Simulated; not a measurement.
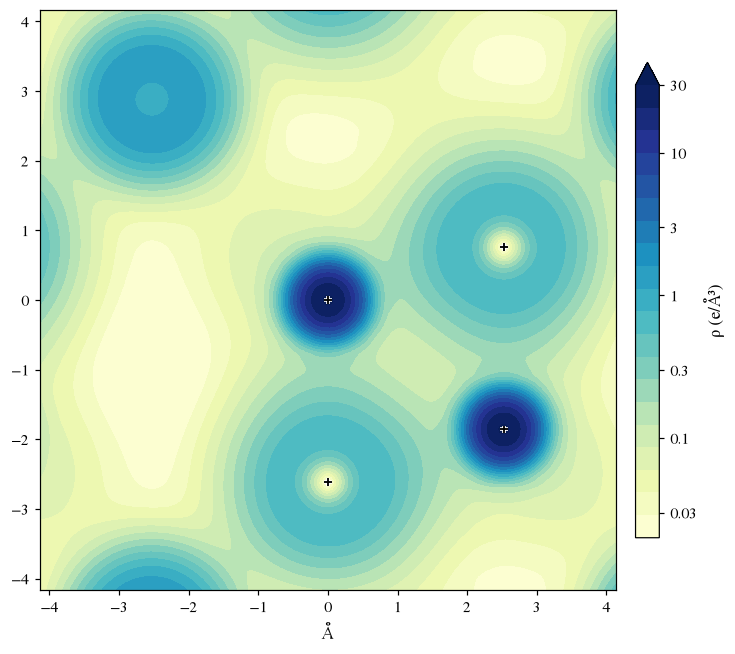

The valence charge density (pseudo) on a plane through atoms (crosses mark nuclei in the plane).

All numbers below come from an electronic-structure code, DFT LDA, scalar-relativistic, plane waves, PAW.

Candidates:
A. CsCl, a = 3.32 Å, b = 3.32 Å, c = 3.32 Å, α = 90.00°, β = 90.00°, γ = 90.00°. Space group Pm-3m; computed pressure about 50 GPa in this cell.
B. CS₂, a = 5.19 Å, b = 5.19 Å, c = 5.19 Å, α = 90.00°, β = 90.00°, γ = 90.00°. Space group Fm-3m; a generated structure, not necessarily the stable one; changed on purpose from its base cell (volume × 0.872 of the coarse rest volume); computed pressure about 16 GPa in this cell.
C. BaMg₂P₂, a = 7.58 Å, b = 4.37 Å, c = 7.63 Å, α = 90.00°, β = 90.00°, γ = 90.00°. Space group C2; a cell that goes back to a database of computed crystals (as listed there, or changed since), not necessarily the ambient phase; not relaxed (largest force 0.8 eV/Å); computed pressure about −2 GPa in this cell.

Which candidate gave the map?

Answer. Candidate C: BaMg₂P₂ on the (010) plane of the conventional cell, which holds Mg and P. Mg–P (2.62 Å): the density is about 0.28 e/Å³ at the midpoint. Mg–P (2.64 Å): the density is about 0.28 e/Å³ at the midpoint.

Wall times: LDA cell relaxation (2 atoms), 2.9 s on one thread; LDA single point (2 runs, 3 to 5 atoms), 3.3 to 19 s each on 1 to 2 threads. The processor wasn't recorded. Launch command of the longest: `dft run input.yaml --threads 2 --pin off --max-ram 2560MiB --backend cpu --events-out ev --progress --plain --runs-dir out`. Each time covers all that its run computed. The program was a development build.
